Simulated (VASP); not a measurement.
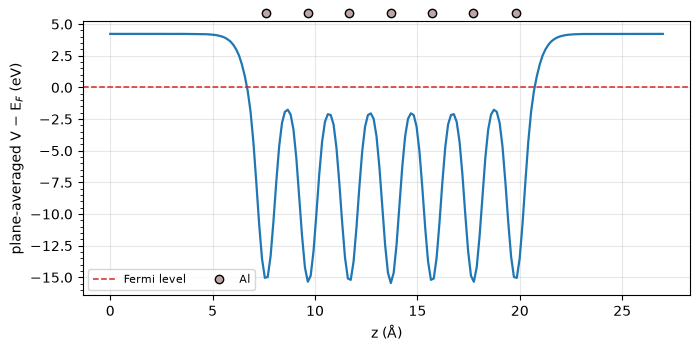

Figure 1: Al (slab). Plane average of the electrostatic potential energy of an electron across the slab. Circles mark the heights of the atoms.

Level of theory: VASP 6.6.1, Kohn-Sham DFT of a periodic cell, PBE, VASP PAW PBE potentials, recommended.

In a PAW calculation such maps are meaningful between the atoms, not at the nuclei.

How far above the Fermi level of the calculation is the vacuum level?

4.2 eV.

How thick is the slab, and how wide the vacuum?

The outermost nuclei are 12.2 Å apart, in 7 atomic planes; the rest of the cell's height, 14.9 Å, is vacuum.

Cost: the PBE single point behind this (7 atoms in its input) needed 2.8 min (wall time) on one MPI rank of Intel Xeon Platinum 8375C (Ice Lake). Command: `mpirun -np 1 vasp_std > vasp.out`. The host was shared with other jobs.
